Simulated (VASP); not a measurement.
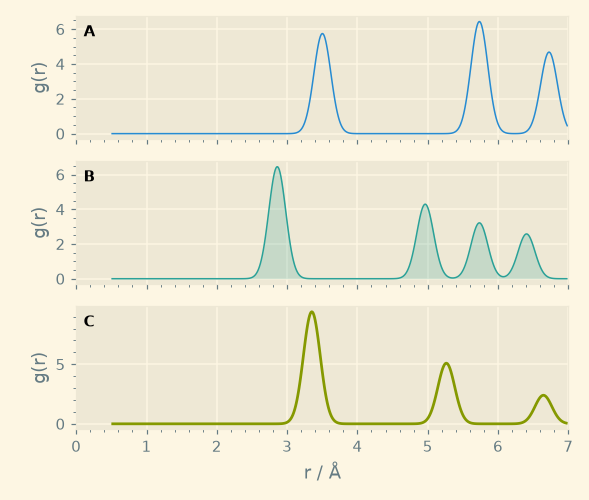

Partial pair correlation functions g(r) computed from the static structure of PbAu₂, each distance broadened by a Gaussian of σ = 0.12 Å. Basis of the simulation: the end point of a relaxation with VASP Kohn-Sham DFT of a periodic cell, PBE, VASP PAW PBE potentials, recommended (VASP 6.6.1).

```
Pb Au
1.0
     8.11179    0.00000    0.00000
     0.00000    8.11179    0.00000
     0.00000    0.00000    8.11179
Pb Au
8 16
Direct
  0.25000 0.25000 0.25000
  0.50000 0.00000 0.50000
  0.25000 0.75000 0.75000
  0.50000 0.50000 0.00000
  0.75000 0.25000 0.75000
  0.00000 0.00000 0.00000
  0.75000 0.75000 0.25000
  0.00000 0.50000 0.50000
  0.37500 0.62500 0.37500
  0.37500 0.87500 0.12500
  0.12500 0.87500 0.37500
  0.12500 0.62500 0.12500
  0.37500 0.12500 0.87500
  0.37500 0.37500 0.62500
  0.12500 0.37500 0.87500
  0.12500 0.12500 0.62500
  0.87500 0.62500 0.87500
  0.87500 0.87500 0.62500
  0.62500 0.87500 0.87500
  0.62500 0.62500 0.62500
  0.87500 0.12500 0.37500
  0.87500 0.37500 0.12500
  0.62500 0.37500 0.37500
  0.62500 0.12500 0.12500
```

**Which pair of elements belongs to which panel?**

panel A is Pb–Pb (first distance 3.51 Å); panel B is Au–Au (first distance 2.87 Å); panel C is Pb–Au (first distance 3.36 Å).

**Tabulate the first and second shells, merging distances less than 0.12 Å apart and averaging over sites.**

```json
{"pair": "Pb–Pb", "first shell (Å)": "3.51", "neighbours in it": "4 Pb per Pb", "second shell (Å)": "5.74", "neighbours in the second": "12"}
{"pair": "Au–Au", "first shell (Å)": "2.87", "neighbours in it": "6 Au per Au", "second shell (Å)": "4.97", "neighbours in the second": "12"}
{"pair": "Pb–Au", "first shell (Å)": "3.36", "neighbours in it": "12 Au per Pb", "second shell (Å)": "5.27", "neighbours in the second": "16"}
```

The PBE cell relaxation behind this (6 atoms in its input) took 7.1 min on one MPI rank of Intel Xeon Platinum 8375C (Ice Lake). The command was `mpirun -np 1 vasp_std > vasp.out`. The host was shared with other jobs, which can slow a run.
